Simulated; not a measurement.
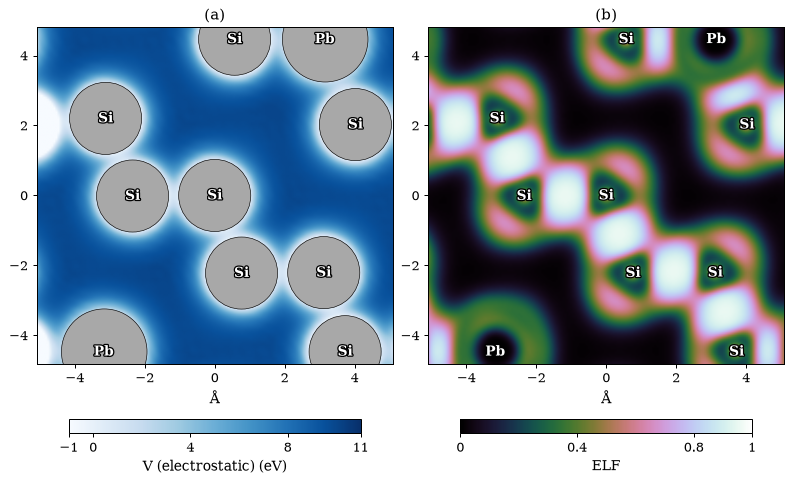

Si₃₁Pb (cell with a defect). (a) electrostatic potential (local pseudopotential plus Hartree) felt by an electron; (b) electron localisation function on the (010) plane of the calculation cell. Grey discs cover the atomic cores in the potential map.

These are results of DFT PBE, scalar-relativistic, plane waves, PAW, not measurements.

In a PAW calculation such maps are meaningful between the atoms, not at the nuclei.

**Interpret the plot.**

- The plane passes through Pb and Si nuclei.
- Si–Si (2.35 Å): the ELF peaks at about 0.95 between the atoms: a shared electron pair.
- Si–Pb (2.59 Å): the ELF peaks at about 0.90 in the valence shell of Si, 0.9 Å from its nucleus, and is about 0.60 at the midpoint.
- Outside the cores the potential energy rises away from the atoms and is highest about 2.4 Å from the nearest atoms; its zero is arbitrary.

**Does the calculation give a band gap?**

It is gapped, with a Kohn–Sham gap of 1.1 eV on the k-point mesh (the band edges may lie off the mesh, which would make the gap smaller).

Run time: the PBE relaxation behind this (32 atoms in its input) took 6.5 s of wall time on 8 threads of Intel Xeon 6975P-C (Granite Rapids), with a peak memory of 1.1 GiB. The host was shared, so the time is rough. The program was a development build.
